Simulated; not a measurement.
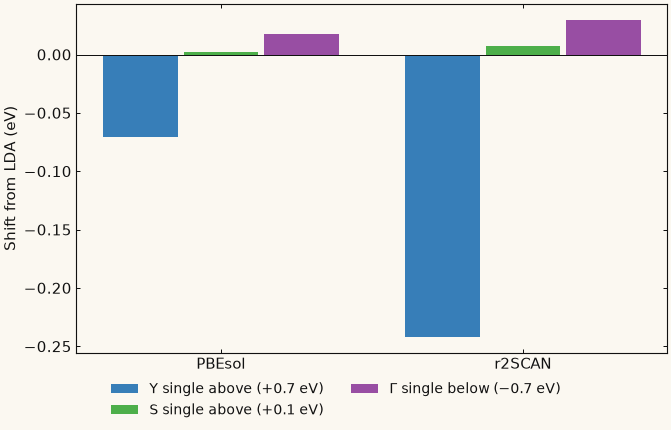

Levels near the Fermi level of Ti₃Nb, space group Amm2, 4 atoms in the primitive cell (a = 9.05 Å, b = 2.90 Å, c = 2.90 Å, α = 67.35°, β = 90.00°, γ = 90.00°), a metal, by three methods on one cell, as shifts from LDA. Each level is counted from the Fermi level of its run and named by k point, degeneracy (spin aside) and side; the legend gives its LDA energy. In reduced coordinates of the cell that was run, Y is (0, −0.5, −0.5) and S is (0, 0, −0.5). The cell is at −9 GPa in LDA.

> Which method departs most from LDA, and how?

r2SCAN: it moves Y single above by −0.24 eV, S single above by +0.01 eV and Γ single below by +0.03 eV. At these levels the other method stays within 0.07 eV of LDA.

```
method  Y single above (eV)  S single above (eV)  Γ single below (eV)
   LDA                 0.67                 0.12                −0.72
PBEsol                 0.60                 0.12                −0.70
r2SCAN                 0.42                 0.12                −0.69
```

Settings. LDA: all-electron LAPW, 3×10×10 k mesh, Fermi-Dirac smearing of 0.05 eV. PBEsol: all-electron LAPW, 3×10×10 k mesh, Fermi-Dirac smearing of 0.05 eV. r2SCAN: all-electron LAPW, 3×10×10 k mesh, Fermi-Dirac smearing of 0.05 eV. No run carries moments or holds spin-orbit coupling.

The cell comes from a database of computed structures, and whether it is the stable form of this composition wasn't checked. LDA and PBEsol: with so many states at the Fermi level a magnetic or distorted state may lie lower. The Fermi levels are those of this mesh and smearing.

Wall-clock times with 4 atoms in the input: LDA band structure, 18 s on 2 threads of AMD EPYC 9R45 (Zen 5); r2SCAN band structure, 19 s on 2 threads of AMD EPYC 9R45 (Zen 5); PBEsol single point, 34 s on 2 threads of Intel Xeon Platinum 8488C (Sapphire Rapids). Launch command: `dft run input.yaml --threads 2 --pin off --max-ram 8192MiB --backend cpu --events-out ev --progress --plain --runs-dir out`. This isn't a like-for-like benchmark. The hosts were shared, so the times are rough. The program was a development build.
